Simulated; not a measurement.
Run report: Al, geometry relaxation

Al (4 atoms in the cell), computed with DFT PBE, scalar-relativistic, plane waves, PAW, no spin polarisation.

The structure derives from an entry of the Crystallography Open Database. It belongs to a series of runs on one base structure; here: film's bulk on the substrate's plane, third vector and atoms relaxed.

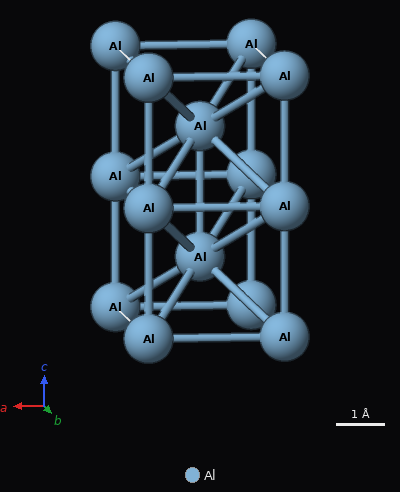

Figure 1. The starting structure (ball-and-stick view of the reduced cell, seen at an oblique angle). Near neighbours in the crystal (not all of them lie inside the picture): Al has 12 Al at 2.79 to 2.97 Å.

Summary

```csv
quantity,value
outcome,converged
space group (tolerance 0.01 Å),C2/m (12)
electrons treated,12
free energy,−2149.9673 eV
Fermi energy,7.796 eV
gap on the k-point mesh,none (metallic)
pressure,−0.54 GPa
final volume,66.88 Å³
largest force (length of the vector) at the end,under 0.001 eV/Å
final cell,"a = 5.243 Å, b = 5.574 Å, c = 2.839 Å, α = 90.00°, β = 126.31°, γ = 90.00°"
hardware,"4 threads of AMD EPYC (Zen 3), 64 GiB of memory available, shared host"
wall time,9.3 s (CPU time 34 s)
peak memory,0.53 GiB
```

The input
```yaml
crystal:
  lattice:
    - [5.2430304069, 0.0, 0.0]
    - [0.0, 5.5744824025, 0.0]
    - [-1.7476768023, 0.0, 2.2871241676]
  atoms:
    - { symbol: Al, position: [0.0, 0.5, 0.0] }
    - { symbol: Al, position: [0.5, 0.75, 0.0] }
    - { symbol: Al, position: [0.0, 0.0, 0.0] }
    - { symbol: Al, position: [0.5, 0.25, 0.0] }
basis:
  ecutwfc: 420
kpoints:
  mp_grid: { grid: [7, 6, 15] }
hamiltonian:
  xc: pbe
scf:
  occupations: { method: gaussian, width: 0.1 }
output:
  forces: true
  stress: true
  eigenvalues: true
relax:
  adjacent_minimum: "off"
  f_tol: 0.01
  max_steps: 50
  cell: { fix: [a, b, gamma], stress_tol: 0.1 }
```

Run as:
```bash
dft run input.yaml --threads 4 --pin off --max-ram 10240MiB --backend cpu --events-out ev --progress --plain --runs-dir out
```

What the program printed
```
Engine: dft, x86_64-unknown-linux-gnu
Pseudopotentials: kind: paw
Pseudopotential: Al, paw, valence charge 3, recommended cutoff 420 eV (normal), Al.paw
Functional definition: PBE
  parameter kappa = 0.804
  parameter beta = 0.06672455060314922
  exchange = pbe_x(kappa = kappa, mu = beta*pi^2/3)
  correlation = pbe_c(beta = beta)
Crystal: 4 atoms, lattice volume = 66.846 Å³
Basis set: ecut = 420 eV, 1309 PW (Γ), exchange–correlation on 72×80×40 points (8 copies of the dense FFT grid, shifted against one another)
Bands: 10, of which v1, the nominal top of the filled ones, is band 6 counted from 1 (5 counted from 0)
Symmetry: 16 space group operations
Space group: C2/m (ITA 12), of the structure as read, at distance tolerance 4.1e-5 Å
k-points: 212 of 630
Non-local potential: Al, projectors of the file, l = 0: 2, l = 1: 2, l = 2: 1
PAW form: soft (Blöchl's): semilocal exchange-correlation on the pseudo side does not see the compensation charge
PAW one-centre angular grid: Al, 110 points (default); XC on 64 Gauss nodes
Initial density: superposition of atomic densities (neutral atoms: chi_scale 0, normalization atom), corrected by the library's trained network
Initial wavefunctions: pseudopotential atomic-orbital guess
Functional: x = pbe(κ = 0.804, μ = 0.2195149727645171), c = pbe(β = 0.06672455060314922)
SCF iter   1: F=—  HF=-2149.955948 eV  |F-HF|=—  |Δ(HF+E_count)|=         —  Δρ=7.55e-4  dr2=3.39e-4  ethr=1.77e-3  ⟨swp⟩=6.2  Hψ=16528  notcnv=0
preconditioner: auto → none  [metal: Δε(μ)=0.013 eV  Ē_g=6.936 eV  σ=0.100 eV  W_gap=0.07  n_scr=8 (ndim 8)  ℏωp=15.7 eV  f_vac=0.000  D(μ)=1.69/eV (n_scr^D=8)  sad-step TF]
SCF iter   2: F=—  HF=-2149.956113 eV  |F-HF|=—  |Δ(HF+E_count)|=   1.66e-4  Δρ=4.41e-4  dr2=1.20e-4  ethr=2.83e-6  ⟨swp⟩=2.0  Hψ=4410  notcnv=0
SCF iter   3: F=—  HF=-2149.956126 eV  |F-HF|=—  |Δ(HF+E_count)|=   1.27e-5  Δρ=5.63e-5  dr2=2.15e-6  ethr=9.99e-7  ⟨swp⟩=1.8  Hψ=2878  notcnv=0
SCF iter   4: F=—  HF=-2149.956186 eV  |F-HF|=—  |Δ(HF+E_count)|=   6.00e-5  Δρ=2.34e-5  dr2=3.47e-7  ethr=1.79e-8  ⟨swp⟩=1.3  Hψ=2395  notcnv=0
iter 5 did not close the SCF: its close was put off for the readings that it lacked (scf_convergence_deferred on its scf_iter line)
SCF iter   5: F=-2149.956186 eV  HF=-2149.956186 eV  |F-HF|=4.71e-10  |Δ(HF+E_count)|=   2.31e-8  Δρ=2.31e-6  dr2=3.58e-9  ethr=2.90e-9  ⟨swp⟩=1.0  Hψ=2080  notcnv=0
SCF iter   6: F=-2149.956186 eV  HF=-2149.956186 eV  |F-HF|=5.18e-11  |Δ(HF+E_count)|=  2.14e-10  Δρ=7.95e-7  dr2=4.17e-10  ethr=2.98e-11  ⟨swp⟩=2.0  Hψ=6916  notcnv=0
SCF 1 converged in 6 iterations: F = -2149.956186 eV  dr2 = 4.17e-10
  greatest PAW one-centre occupation: 0.447 electrons in one spin orbital (limit 2), on the Al atom at site 3 (counted from 0), in its partial waves of l = 0
relax step   1: F+E_penalty+E_count = -2149.95618618 eV  Δ(F+E_penalty+E_count) = +0.000e0 eV  max|allowed force component| = 3.289e-27 eV/Å  Δτ_max = 0.0000 Å  P = -0.463 GPa  Ω = 66.846 Å³  fix = [a, b, gamma]  reactions: a -3.685, b +2.319 GPa  (6 SCF iters, dr2 threshold 1.00e-7 eV, accepted)
Crystal: 4 atoms, lattice volume = 66.692 Å³
Basis set: ecut = 420 eV, 1307 PW (Γ), exchange–correlation on 72×80×40 points (8 copies of the dense FFT grid, shifted against one another)
Initial density: handed on by an earlier stage of this run
Initial wavefunctions: those handed on with the density
iter 1 solved again at ethr=6.91e-6 eV; its pass at ethr=3.10e-3 eV (dr2=8.29e-4 eV) is discarded
SCF iter   1: F=—  HF=-2149.967214 eV  |F-HF|=—  |Δ(HF+E_count)|=         —  Δρ=1.04e-3  dr2=8.81e-4  ethr=6.91e-6  ⟨swp⟩=1.9  Hψ=16585  notcnv=0
preconditioner: auto → none  [metal: Δε(μ)=0.012 eV  Ē_g=6.953 eV  σ=0.100 eV  W_gap=0.07  n_scr=8 (ndim 8)  ℏωp=15.8 eV  f_vac=0.000  D(μ)=1.01/eV (n_scr^D=4)]
SCF iter   2: F=—  HF=-2149.966980 eV  |F-HF|=—  |Δ(HF+E_count)|=   2.34e-4  Δρ=4.16e-4  dr2=1.37e-4  ethr=6.91e-6  ⟨swp⟩=1.0  Hψ=2120  notcnv=0
SCF iter   3: F=—  HF=-2149.967010 eV  |F-HF|=—  |Δ(HF+E_count)|=   3.00e-5  Δρ=2.08e-5  dr2=1.80e-7  ethr=3.33e-9  ⟨swp⟩=4.2  Hψ=12822  notcnv=0
SCF iter   4: F=-2149.967010 eV  HF=-2149.967010 eV  |F-HF|=4.68e-11  |Δ(HF+E_count)|=   4.74e-8  Δρ=1.78e-6  dr2=1.81e-9  ethr=1.50e-9  ⟨swp⟩=1.3  Hψ=6382  notcnv=0
SCF 2 converged in 4 iterations: F = -2149.967010 eV  dr2 = 1.81e-9
  greatest PAW one-centre occupation: 0.448 electrons in one spin orbital (limit 2), on the Al atom at site 3 (counted from 0), in its partial waves of l = 0
relax step   2: F+E_penalty+E_count = -2149.96701007 eV  Δ(F+E_penalty+E_count) = -1.082e-2 eV  max|allowed force component| = 2.095e-26 eV/Å  Δτ_max = 0.0000 Å  P = -0.307 GPa  Ω = 66.692 Å³  energy of the carried Pulay correction = +3.518e-5 eV  fix = [a, b, gamma]  reactions: a -3.155, b +1.848 GPa  (4 SCF iters, dr2 threshold 4.00e-7 eV, accepted)
Crystal: 4 atoms, lattice volume = 66.876 Å³
iter 1 solved again at ethr=1.36e-7 eV; its pass at ethr=3.10e-3 eV (dr2=1.64e-5 eV) is discarded
SCF iter   1: F=—  HF=-2149.967077 eV  |F-HF|=—  |Δ(HF+E_count)|=         —  Δρ=1.51e-4  dr2=1.76e-5  ethr=1.36e-7  ⟨swp⟩=2.3  Hψ=15989  notcnv=0
preconditioner: auto → none  [metal: Δε(μ)=0.012 eV  Ē_g=6.941 eV  σ=0.100 eV  W_gap=0.07  n_scr=8 (ndim 8)  ℏωp=15.7 eV  f_vac=0.000  D(μ)=1.03/eV (n_scr^D=4)]
SCF iter   2: F=—  HF=-2149.967142 eV  |F-HF|=—  |Δ(HF+E_count)|=   6.49e-5  Δρ=6.48e-5  dr2=3.17e-6  ethr=1.36e-7  ⟨swp⟩=1.0  Hψ=2120  notcnv=0
SCF iter   3: F=-2149.967140 eV  HF=-2149.967140 eV  |F-HF|=3.27e-9  |Δ(HF+E_count)|=   1.78e-6  Δρ=2.68e-6  dr2=3.91e-9  ethr=3.10e-9  ⟨swp⟩=2.9  Hψ=7673  notcnv=0
SCF 3 converged in 3 iterations: F = -2149.967140 eV  dr2 = 3.91e-9
relax step   3: F+E_penalty+E_count = -2149.96713982 eV  Δ(F+E_penalty+E_count) = -1.298e-4 eV  max|allowed force component| = 4.108e-27 eV/Å  Δτ_max = 0.0000 Å  P = -0.537 GPa  Ω = 66.876 Å³  energy of the carried Pulay correction = -4.485e-5 eV  fix = [a, b, gamma]  reactions: a -3.286, b +1.690 GPa  (3 SCF iters, dr2 threshold 3.72e-7 eV, accepted)
Initial wavefunctions: pseudopotential atomic-orbital guess (no wavefunctions were taken with the density)
iter 1 solved again at ethr=2.62e-8 eV; its pass at ethr=3.10e-3 eV (dr2=3.14e-6 eV) is discarded
SCF iter   1: F=—  HF=-2149.967185 eV  |F-HF|=—  |Δ(HF+E_count)|=         —  Δρ=1.88e-5  dr2=2.58e-8  ethr=2.62e-8  ⟨swp⟩=3.1  Hψ=23141  notcnv=0
SCF iter   2: F=—  HF=-2149.967257 eV  |F-HF|=—  |Δ(HF+E_count)|=   7.17e-5  Δρ=9.41e-6  dr2=5.91e-9  ethr=2.15e-10  ⟨swp⟩=2.0  Hψ=3430  notcnv=0
SCF iter   3: F=—  HF=-2149.967257 eV  |F-HF|=—  |Δ(HF+E_count)|=   6.49e-8  Δρ=1.29e-6  dr2=2.91e-10  ethr=4.92e-11  ⟨swp⟩=2.0  Hψ=3390  notcnv=0
SCF iter   4: F=-2149.967257 eV  HF=-2149.967257 eV  |F-HF|=2.73e-12  |Δ(HF+E_count)|=   1.03e-9  Δρ=2.73e-7  dr2=4.16e-11  ethr=1.33e-12  ⟨swp⟩=3.8  Hψ=6386  notcnv=0
SCF 4 converged in 4 iterations: F = -2149.967257 eV  dr2 = 4.16e-11
relax step   4: F+E_penalty+E_count = -2149.96725658 eV  Δ(F+E_penalty+E_count) = -1.168e-4 eV  max|allowed force component| = 1.843e-28 eV/Å  Δτ_max = 0.0000 Å  P = -0.535 GPa  Ω = 66.876 Å³  fix = [a, b, gamma]  reactions: a -3.283, b +1.690 GPa  stress off target by 4.18e-2 GPa on what of the cell is left free  SCF on the basis re-selected at this cell (its energy is not comparable with the rows above)  (4 SCF iters)
```

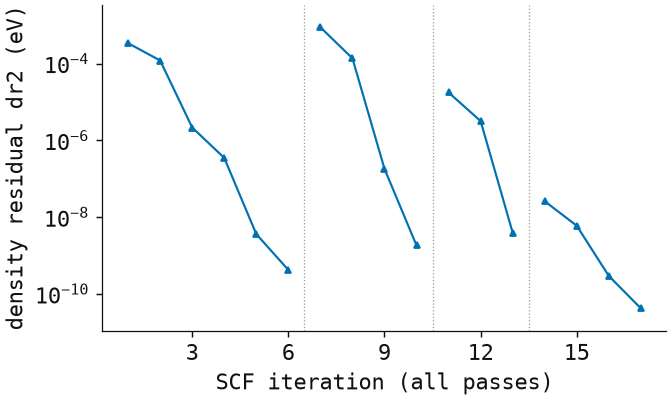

Figure 2. Convergence of the self-consistent field: density residual dr2 against the SCF iteration. The dotted lines part the SCF passes of the relaxation: geometry steps, rejected trials and re-solves on a re-selected basis. The passes take 6, 4, 3 and 4 iterations.

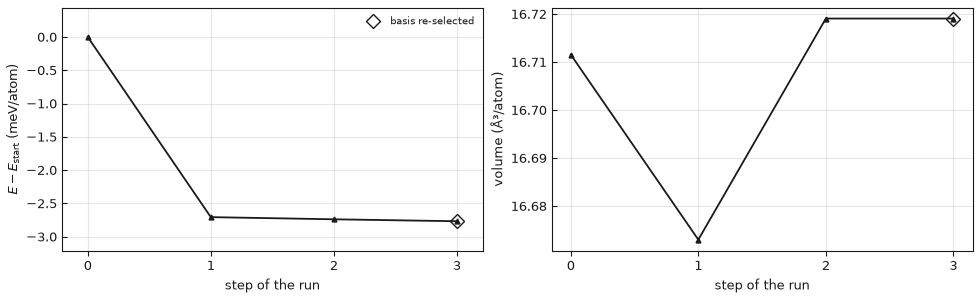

Figure 3. Progress of the relaxation, step by step (the first geometry is step 0 here and step 1 in the log).

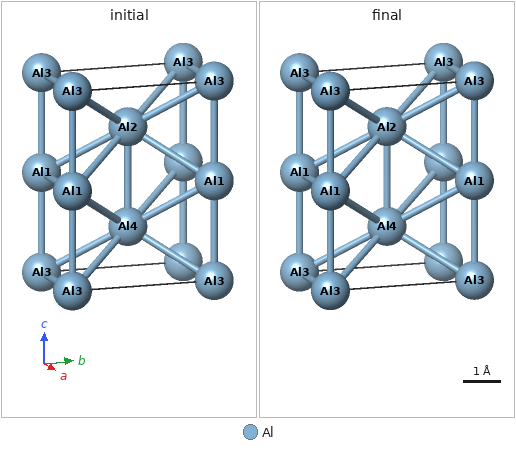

Figure 4. Before (left) and after (right) the relaxation, at one scale (ball-and-stick view of the reduced cell, seen slightly off an axis). The atoms keep their places relative to the cell (all moves are under 0.005 Å). The drawn cell changes at constant volume: a 2.878 → 2.839 Å (−1.4 %), b 4.177 → 4.233 Å (+1.3 %), c stays at 5.574 Å, γ 94.2° → 93.6°. Among the contacts that change: Al1–Al1 2.878 → 2.839 Å, Al1–Al2 2.817 → 2.839 Å. The space group stays C2/m (No. 12). After 2 geometry steps the energy has fallen by 2.7 meV per atom. All forces vanish by symmetry, so only the cell relaxes. Pressure: −0.46 GPa at the start and −0.54 GPa at the end. A last SCF at the same geometry on a re-selected plane-wave basis shifts the energy by next to nothing (0.0 meV per atom). (Atoms are counted from 1 in the order of the input.)

```
basis re-selected at this cell: Δ(F+E_penalty+E_count) = -1.168e-4 eV, ΔP = +0.002 GPa vs the last step (what re-selecting the basis moved, of the pressure what is left beyond the Pulay correction that the steps carried, after the strain that the cell walked since its last selection, with what the two solves' SCF thresholds leave and, on support functions, any second-order correction that the steps lacked; it is no measure of the basis error at this ecutwfc). This SCF's stress stands 4.18e-2 GPa from its target on what of the cell is left free (relax.cell.stress_tol is 1.00e-1 GPa) and its largest allowed force component is 1.84e-28 eV/Å (relax.f_tol is 1.00e-2 eV/Å): within both
SCF converged after 4 iterations
Free energy (F): -2149.967257 eV
Harris-Foulkes:  -2149.967257 eV  (|F-HF|=2.73e-12)
Internal energy: -2149.962120 eV  (E = F + TS)
E sigma→0 (E₀):  -2149.964688 eV
Entropy (-TS):   -0.005136 eV (-1.284 meV/atom)
Fermi energy:    7.795795 eV
--- Per-component energies (eV) ---
  E_band       = 41.004015
  E_kinetic    = 90.350174
  E_local      = 38.469960  (includes V_loc(G=0)·N_el)
  E_nonlocal   = 41.306852
  E_hartree    = 0.443907
  E_xc         = -158.609550
  E_vxc        = -115.406576  (∫ρ·V_xc dr)
  E_paw        = -1869.302042  (= ΣΔE_a)
  E_vpaw       = -14.604200  (= ΣTr[D̂ρ^β])
  E_aug_tail   = -0.000008  (compensation charges beyond the density's cutoff)
  E_ewald      = -292.621413
  E_smearing   = -0.005136  (= −TS)
  E_closure    = 0.000000  (closes the sum)
  Σ components = -2149.967257   (vs F -2149.967257, Δ=0.00e0)
--- Forces (eV/Å), atoms counted from 1 ---
  atom   1  Al     0.00000000     0.00000000     0.00000000
  atom   2  Al    -0.00000000    -0.00000000    -0.00000000
  atom   3  Al     0.00000000     0.00000000     0.00000000
  atom   4  Al    -0.00000000    -0.00000000    -0.00000000
  max |Σ_I F_I| component: 7.37e-28 eV/Å
--- Stress (GPa, compression-positive) ---
       -3.283463      -0.000000      -0.012280
       -0.000000       1.690199      -0.000000
       -0.012280      -0.000000      -0.011998
  P = ⅓ Tr σ = -0.5351 GPa (-5.351 kbar)
--- Band table (eV; the first three rows and the last of 212) ---
  k-point 0: bands = ["-3.2313", "1.4501", "1.4501", "4.3785", "5.3949", "8.7734", "8.7734", "9.9606", "9.9606", "13.4943"]
  k-point 1: bands = ["-3.1057", "1.5711", "1.5711", "3.7414", "6.2617", "8.2094", "8.2094", "10.7432", "10.7432", "11.7944"]
  k-point 2: bands = ["-2.7297", "1.9333", "1.9333", "2.9900", "7.4962", "7.4962", "7.6898", "9.9425", "12.0949", "12.0949"]
  k-point 211: bands = ["-0.9294", "-0.9294", "1.4053", "1.4053", "8.1354", "8.1354", "10.3389", "10.3389", "12.6137", "12.6137"]
--- Relaxed structure (3 steps of the walk, 3 accepted, 1 SCFs on fresh bases) ---
  F+E_penalty+E_count = -2149.96725658 eV   max|allowed force component| = 1.843e-28 eV/Å   (the final SCF, on the basis selected at the relaxed cell)
  cell:  # Å, volume = 66.8763 Å³
    - [5.242479950853216, -1.0673981558497491e-80, 0.07597244618963417]
    - [-1.1348765455212183e-80, 5.5744824025, -4.736283061134715e-19]
    - [-1.7143524796361997, -1.9432239034170519e-19, 2.263550319359587]
  atoms:
    - { symbol: Al, position: [0.0, 0.5000000000000001, 1.2037062152420224e-35] }
    - { symbol: Al, position: [0.5, 0.7500000000000002, 0.0] }
    - { symbol: Al, position: [3.0068333952069615e-37, 5.3982869095711645e-37, 4.1116940390894337e-38] }
    - { symbol: Al, position: [0.5, 0.25000000000000006, 0.0] }
```

Trajectory as extended XYZ (Å, eV, eV/Å), 4 frames, from step=1 to step=4
```
4
Lattice="5.2430 0.0000 0.0000 0.0000 5.5745 0.0000 -1.7477 0.0000 2.2871" Properties=species:S:1:pos:R:3:forces:R:3 step=1 energy=-2149.95619 pressure_GPa=-0.46
Al    0.0000    2.7872    0.0000    0.0000   0.0000   0.0000
Al    2.6215    4.1809    0.0000    0.0000   0.0000   0.0000
Al    0.0000    0.0000    0.0000    0.0000   0.0000   0.0000
Al    2.6215    1.3936    0.0000    0.0000   0.0000   0.0000
4
Lattice="5.2425 0.0000 0.0762 0.0000 5.5745 0.0000 -1.7142 0.0000 2.2572" Properties=species:S:1:pos:R:3:forces:R:3 step=2 energy=-2149.96701 pressure_GPa=-0.31
Al    0.0000    2.7872    0.0000    0.0000   0.0000   0.0000
Al    2.6212    4.1809    0.0381    0.0000   0.0000   0.0000
Al    0.0000    0.0000    0.0000    0.0000   0.0000   0.0000
Al    2.6212    1.3936    0.0381    0.0000   0.0000   0.0000
4
Lattice="5.2425 0.0000 0.0760 0.0000 5.5745 0.0000 -1.7144 0.0000 2.2635" Properties=species:S:1:pos:R:3:forces:R:3 step=3 energy=-2149.96714 pressure_GPa=-0.54
Al    0.0000    2.7872    0.0000    0.0000   0.0000   0.0000
Al    2.6212    4.1809    0.0380    0.0000   0.0000   0.0000
Al    0.0000    0.0000    0.0000    0.0000   0.0000   0.0000
Al    2.6212    1.3936    0.0380    0.0000   0.0000   0.0000
4
Lattice="5.2425 0.0000 0.0760 0.0000 5.5745 0.0000 -1.7144 0.0000 2.2635" Properties=species:S:1:pos:R:3:forces:R:3 step=4 energy=-2149.96726 pressure_GPa=-0.54
Al    0.0000    2.7872    0.0000    0.0000   0.0000   0.0000
Al    2.6212    4.1809    0.0380    0.0000   0.0000   0.0000
Al    0.0000    0.0000    0.0000    0.0000   0.0000   0.0000
Al    2.6212    1.3936    0.0380    0.0000   0.0000   0.0000
```
